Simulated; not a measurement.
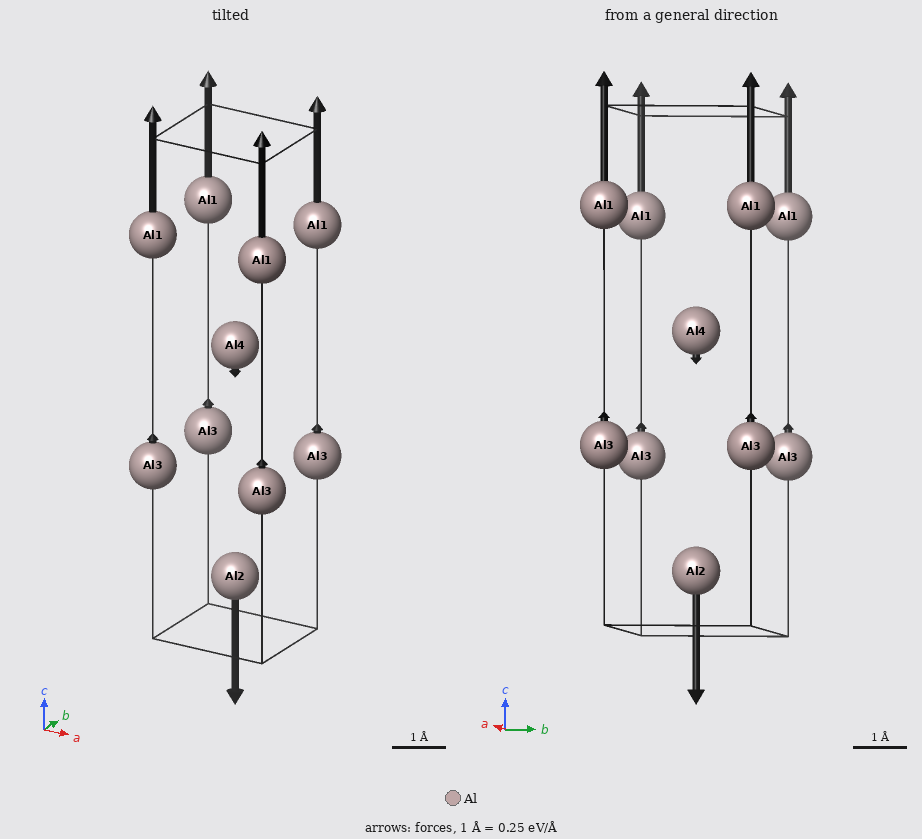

The figure gives a spheres-only picture of the atoms, viewed slightly off an axis and from a general direction. The simulation cell is outlined; an atom on or near a face, edge or corner is repeated at each equivalent position. The arrows are the computed forces on the atoms.

System: Al. The calculation: DFT PBEsol, scalar-relativistic, plane waves, PAW, with wavefunction cutoff 420 eV, k-point mesh 22×22×7, Gaussian smearing of 0.15 eV, no spin polarisation.

**Would an optimiser stop at this geometry?**

No. The atoms still feel forces of up to about 0.53 eV/Å, far above a usual threshold of 0.01 to 0.03 eV/Å.

**Which atom has the biggest force on it?**

Al1 and Al2, about 0.53 eV/Å.

Starting structure: a structure listed in the Materials Project. The crystal was then opened or pressed together across a cut. An electronic-structure calculation with the program was run on it.

The PBEsol single point behind this (4 atoms in its input) took 3.5 s of wall time on 2 threads of AMD EPYC 9R45 (Zen 5), with a peak memory of 0.67 GiB. The host was shared with other jobs. The program was a development build.
